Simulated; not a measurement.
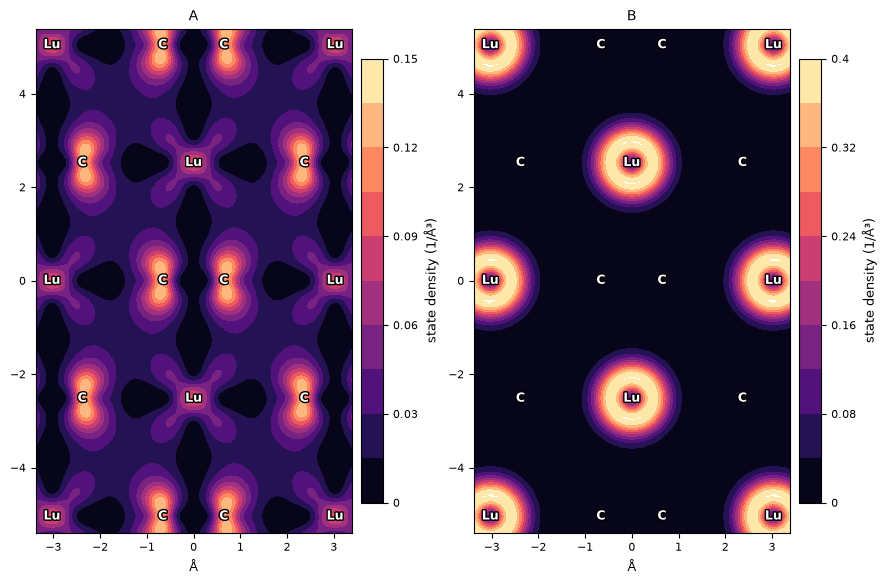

LuC$_{2}$: densities of the states in two energy windows, on the (11̄0) plane of the conventional cell.

Space group I4/mmm. The cell comes from a database of computed structures, not from a measurement.

All numbers below come from an electronic-structure code, DFT PBE, scalar-relativistic, plane waves, PAW.

Core electrons are frozen (PAW), so the fields are smoothed inside the atomic spheres.

```
Lu C
1.0
     3.56591    0.00000    0.00000
     0.00000    3.56591    0.00000
     0.00000    0.00000    6.05790
Lu C
2 4
Direct
  0.00000 0.00000 0.00000
  0.50000 0.50000 0.50000
  0.50000 0.50000 0.10794
  0.00000 0.00000 0.60794
  0.00000 0.00000 0.39206
  0.50000 0.50000 0.89206
```

**Match the panels to the energy ranges (zero at the Fermi level): −27.3 to −26.7 eV and −1.2 to 0.0 eV.**

Panel A: −1.2 to 0.0 eV, the filled states just under the Fermi level, mainly Lu 5d (50 %) and C 2p (45 %).
Panel B: −27.3 to −26.7 eV, a separate group of bands (semicore or deep states), mainly Lu 5p (over 95 %).
The characters are Löwdin shares on a minimal set of atomic orbitals.

Cost of the run: 12 s on 1 thread of Arm Neoverse V1, on a shared host, peak memory 0.42 GiB.
